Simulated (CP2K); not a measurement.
**Run report: BN, single-point calculation**

BN (2 atoms in the cell), computed with DFTB (no charge self-consistency), tables shipped with the program (CP2K 2026.2).

The structure derives from a Materials Project entry. It belongs to a series of runs on one base structure; here: volume -6%.

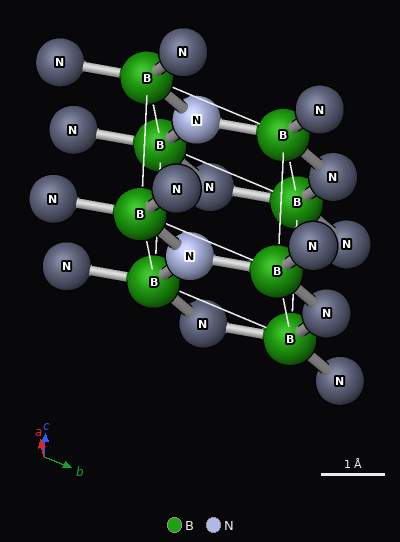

**Figure 1.** The structure as given in the input (ball-and-stick view of the cell of the calculation, seen at an oblique angle; neighbours outside the cell are drawn fainter). Near neighbours in the crystal (not all of them lie inside the picture): B has 3 N at 1.42 Å; N has 3 B at 1.42 Å.

## The input
```
&GLOBAL
 PROJECT run
 RUN_TYPE ENERGY_FORCE
 PRINT_LEVEL LOW
&END GLOBAL
&FORCE_EVAL
 METHOD QS
 STRESS_TENSOR ANALYTICAL
 &DFT
  &QS
   METHOD DFTB
   &DFTB
    SELF_CONSISTENT F
    &PARAMETER
     PARAM_FILE_PATH DFTB/nonscc
     PARAM_FILE_NAME nonscc_parameter
    &END PARAMETER
   &END DFTB
  &END QS
  &POISSON
   &EWALD
    EWALD_TYPE SPME
    GMAX 25
   &END EWALD
  &END POISSON
  &KPOINTS
   SCHEME MONKHORST-PACK 7 7 7
   SYMMETRY F
   FULL_GRID F
  &END KPOINTS
  &SCF
   ADDED_MOS 8
   EPS_SCF 1e-6
   MAX_SCF 80
   &DIAGONALIZATION
   &END DIAGONALIZATION
   &MIXING
    METHOD DIRECT_P_MIXING
    ALPHA 0.3
   &END MIXING
   &SMEAR
    METHOD FERMI_DIRAC
    ELECTRONIC_TEMPERATURE [K] 232
   &END SMEAR
   &PRINT
    &ITERATION_INFO
    &END ITERATION_INFO
   &END PRINT
  &END SCF
 &END DFT
 &SUBSYS
  &CELL
   A 2.46308162 0.00000000 0.00000000
   B -1.23160673 2.13307900 0.00000000
   C -1.22108094 -0.70961060 2.91883807
  &END CELL
  &COORD
   SCALED
   B 0.99160929 0.99171328 -0.00528311
   N 0.65653971 0.32417072 0.99208811
  &END COORD
 &END SUBSYS
 &PRINT
  &STRESS_TENSOR
  &END STRESS_TENSOR
  &FORCES
  &END FORCES
 &END PRINT
&END FORCE_EVAL
```

Launched with:
```bash
cp2k.psmp -i run.inp
```

## The program's output
```
9j88q6

 CP2K| version string:                                       CP2K version 2026.2
 CP2K|            td4 dftd4_v4_2 s_dftd3 mctc-lib tblite sirius libvori libbqb l
 CP2K|            libvdwxc hdf5 trexio greenx
 CP2K| Input file name                                                   run.inp

 GLOBAL| Force Environment number                                              1
 GLOBAL| Cholesky decomposition library                                ScaLAPACK
 GLOBAL| Direct generalized diagonalization requested                          F
 GLOBAL| Matrix multiplication library                                 ScaLAPACK

 GENERATE|  Preliminary Number of Bonds generated:                             0
 GENERATE|  Achieved consistency in connectivity generation.

              #####   #####        # ######  ####### ####### ######
             #     # #     #      #  #     # #          #    #     #
             #     # #           #   #     # #          #    #     #
             #     #  #####     #    #     # #####      #    ######
             #   # #       #   #     #     # #          #    #     #
             #    #  #     #  #      #     # #          #    #     #
              #### #  #####  #       ######  #          #    ######

                                    Version 0.2
                               J. Hutter and T. Heine

 EWALD| Summation is done by:                                               SPME
 EWALD| Alpha parameter [       ANGSTROM^-1]                              0.3500
 EWALD| Real Space Cutoff [          ANGSTROM]                            9.6398
 EWALD| G-space max. Miller index                         25        25        25
 EWALD| Spline interpolation order                                             6

 *** available. The full set of unoccupied MOs will be used. Use           ***
 *** 'ADDED_MOS -1' to always use all available MOs and to get rid of this ***
 *** warning.                                                              ***

 TOTAL NUMBERS AND MAXIMUM NUMBERS

  Total number of            - Atomic kinds:                                   2
                             - Atoms:                                          2
                             - Shell sets:                                     0
                             - Shells:                                         4
                             - Primitive Cartesian functions:                  0
                             - Cartesian basis functions:                      8
                             - Spherical basis functions:                      8

  Maximum angular momentum of the orbital basis functions:                     1

  LRI_AUX Basis:
  Total number of            - Shell sets:                                     0
                             - Shells:                                         4
                             - Primitive Cartesian functions:                  0
                             - Cartesian basis functions:                      8
                             - Spherical basis functions:                      8
                               Maximum angular momentum                        1

  RI_HXC Basis:
  Total number of            - Shell sets:                                     0
                             - Shells:                                         4
                             - Primitive Cartesian functions:                  0
                             - Cartesian basis functions:                      8
                             - Spherical basis functions:                      8
                               Maximum angular momentum                        1

  AUX_FIT ADMM-Basis:
  Total number of            - Shell sets:                                     0
                             - Shells:                                         4
                             - Primitive Cartesian functions:                  0
                             - Cartesian basis functions:                      8
                             - Spherical basis functions:                      8
                               Maximum angular momentum                        1

  Nuclear Basis:
  Total number of            - Quantum atomic kinds:                           0
                             - Quantum atoms:                                  0
                             - Shell sets:                                     0
                             - Shells:                                         4
                             - Primitive Cartesian functions:                  0
                             - Cartesian basis functions:                      8
                             - Spherical basis functions:                      8
                               Maximum angular momentum                        1
                        added MOs                                         4    0
                        --------------------------------------------------------
                        Smear method:                                FERMI_DIRAC
                        Electronic temperature [K]:                        232.0
                        Electronic temperature [a.u.]:                  7.35E-04
                        Accuracy threshold:                             1.00E-10
                        --------------------------------------------------------
                        No outer SCF

 Extrapolation method: initial_guess

 Number of electrons:                                                          8
 Number of occupied orbitals:                                                  4
 Number of molecular orbitals:                                                 8

 Number of orbital functions:                                                  8
 Number of independent orbital functions:                                      8

 Diagonalization                       Time:      0.27             -3.5025863234
  Core Hamiltonian energy:                                     -3.83239492787273
  Repulsive potential energy:                                   0.32980860445372
  Dispersion energy:                                            0.00000000000000
  Electronic entropic energy:                                  -0.00000000000000
  Fermi energy:                                                -0.15626498573406

  Total energy:                                                -3.50258632341901

 ENERGY| Total FORCE_EVAL ( QS ) energy [hartree]             -3.502586323419008

 FORCES| Atomic forces [hartree/bohr]
 FORCES|   Atom     x               y               z               |f|
 FORCES|      1 -1.15550684E-07 -9.85445589E-07  3.13289045E-04   3.13290616E-04
 FORCES|      2  1.15550684E-07  9.85445589E-07 -3.13289045E-04   3.13290616E-04
 FORCES| Sum     1.82620303E-18  3.44742410E-19  0.00000000E+00
 FORCES| Total atomic force                                       1.85845765E-18

 STRESS| Analytical stress tensor [bar]
 STRESS|                        x                   y                   z
 STRESS|      x        3.55022919368E+05   2.81150458110E+02  -1.23123588491E+02
 STRESS|      y        2.81150458110E+02   3.55077841617E+05  -1.77895026163E+01
 STRESS|      z       -1.23123588491E+02  -1.77895026163E+01   1.14213117920E+04
 STRESS| 1/3 Trace                                             2.40507357592E+05
 STRESS| Determinant                                           1.43977298430E+15

 STRESS| Eigenvectors and eigenvalues of the analytical stress tensor [bar]
 STRESS|                        1                   2                   3
 STRESS| Eigenvalues   1.14212667624E+04   3.54767910385E+05   3.55332895629E+05
 STRESS|      x           0.000358290212      0.740652913509      0.671887738643
 STRESS|      y           0.000051472223     -0.671887794538      0.740652947676
 STRESS|      z           0.999999934489     -0.000230785146     -0.000278853873
```

## Results in brief

- outcome: converged
- space group (tolerance 0.01 Å): Cm (8)
- free energy: −95.3102 eV
- pressure: 24.05 GPa
- largest force (length of the vector): 0.016 eV/Å
- hardware: 2 threads of Intel Xeon @ 2.50GHz (Skylake/Cascade Lake), 16 GiB of memory available, shared host
- wall time: 1.5 s (CPU time 1.8 s)
- peak memory: 0.19 GiB
